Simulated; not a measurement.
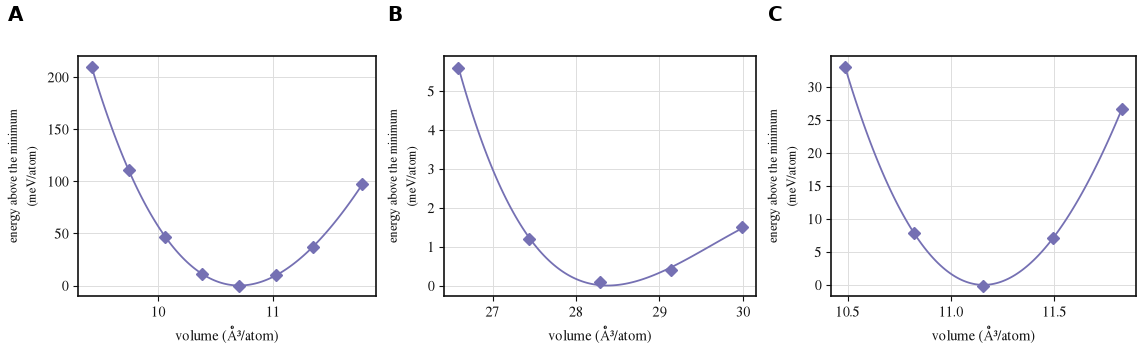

Each panel shows the energy above the minimum against volume for one of these solids: TiTe₂, P-3m1 (No. 164); W₃N₄, Pm-3m (No. 221); ZrO₂, Fm-3m (No. 225).

Calculation: third-order Birch-Murnaghan fit to density functional energies at scaled volumes of the given relaxed cell, shape and atoms relaxed at each volume (as far as symmetry leaves them free); energies count from the fitted minimum; plane waves with PAW datasets, Γ-centred k mesh. Level: PBE, no spin polarisation.

**Match the panels to the solids.**

A is W₃N₄ (energy above the minimum from 0.0 meV/atom to 209.7 meV/atom, V0 10.71 Å³/atom, B0 345 GPa); B is TiTe₂ (energy above the minimum from 0.1 meV/atom to 5.6 meV/atom, V0 28.38 Å³/atom, B0 9.55 GPa); C is ZrO₂ (energy above the minimum from −0.1 meV/atom to 33.0 meV/atom, V0 11.16 Å³/atom, B0 236 GPa).

For TiTe₂, limits of the calculation: pressure derivative unusual; weakly bound, no dispersion correction.

Timing: 18 of the runs behind this (inputs of 3 to 7 atoms) took 0.98 s to 2.1 min of wall time each (median 3 s), on 1 to 2 threads of various Arm Neoverse and Intel Xeon processors. The hosts were shared, and the program was a development build.
